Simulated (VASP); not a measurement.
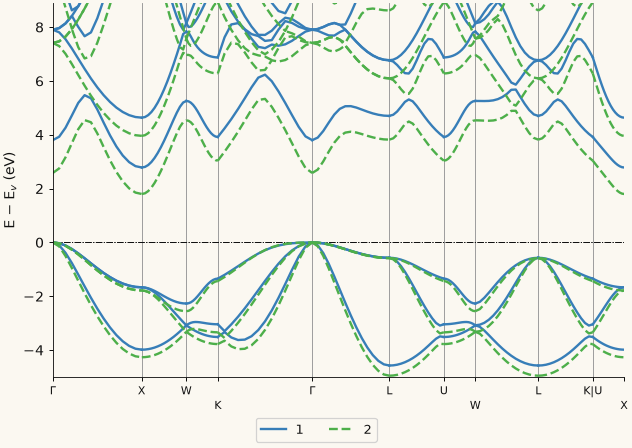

Band structures of rocksalt MgSe, space group Fm-3m, 2 atoms in the primitive cell (cubic a = 5.451 Å), by two methods on the same cell. Each is counted from its own valence-band top.

**Which curve is which? The methods: TB-mBJ, PBE.**

1 is TB-mBJ; 2 is PBE. TB-mBJ gives a gap of 2.79 eV along the path and PBE gives a gap of 1.80 eV along the path.

Settings. TB-mBJ: VASP PAW PBE potentials, release 64 (Se, Mg), no spin polarisation, no spin-orbit coupling, 8×8×8 k mesh, 520 eV cutoff, Gaussian smearing of 0.02 eV (VASP 6.6.1). PBE: VASP PAW PBE potentials, release 64 (Se_GW, Mg_GW), no spin polarisation, no spin-orbit coupling, 8×8×8 k mesh, 450 eV cutoff, Gaussian smearing of 0.02 eV (VASP).

Spin-orbit coupling is left out, which matters for Se. The cell was derived from a database entry in an earlier step, so it needn't be the measured one. TB-mBJ: the PAW data sets were made with another functional. TB-mBJ: this is a model potential built to give gaps, with no total energy. LDA, GGA and most meta-GGA functionals understate gaps.

Wall times with 2 atoms in the input: PBE band structure, 29 s; TB-mBJ band structure, 89 s. They ran on one MPI rank of Intel Xeon Platinum 8488C (Sapphire Rapids). Launch command: `mpirun -np 1 vasp_std > vasp.out`. Each time covers all that its run computed. The hosts were shared with other jobs, which can slow a run.
